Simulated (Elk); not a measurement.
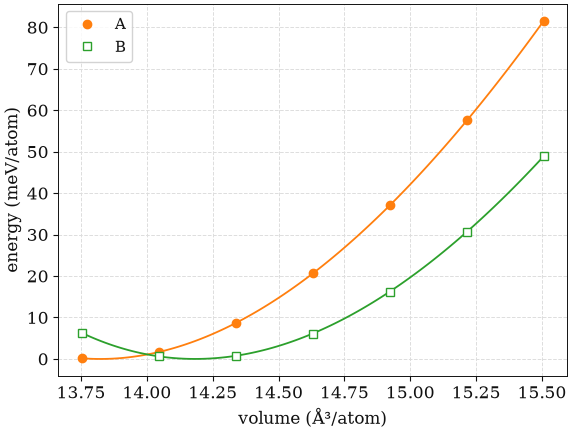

The figure compares two calculations of the energy against volume, each curve from its own zero. The first is for TiSi, space group Cmmm (No. 65).

The cell holds 2 atoms.

How it was computed, with Elk 11.2.3 (patched build): all-electron LAPW DFT, no spin polarisation; energies at scaled volumes of the given cell, shape and fractions fixed, counted from the fit's minimum, third-order Birch-Murnaghan fit. Level: LDA.

- k mesh: 10×10×7
- occupations: Fermi–Dirac
- smearing width: 0.05 eV
- potentials: APW+lo converged
- program settings: rgkmax 10

In the second, the level changes from LDA to PBEsol.

**Which of A and B is the second calculation, and what did the change do?**

B. The equilibrium volume rises from 13.82 to 14.18 Å³/atom (+2.6 %) and the bulk modulus falls from 154 to 147 GPa (−4.5 %).

For both, limits of the calculation: the atomic fractions, and in a volume scan the shape, are frozen while scaling, which makes layered, chain and framework solids too stiff.

V0 and the bulk modulus come from third-order Birch–Murnaghan fits.

Wall-clock times with 2 atoms in the input: LDA equation of state, 14 min; PBEsol single point, 18 min. They ran on 2 threads of Arm Neoverse V1. Launch command: `OMP_NUM_THREADS=2 elk`. The times give a sense of scale, and aren't a controlled comparison. The hosts were shared with other jobs.
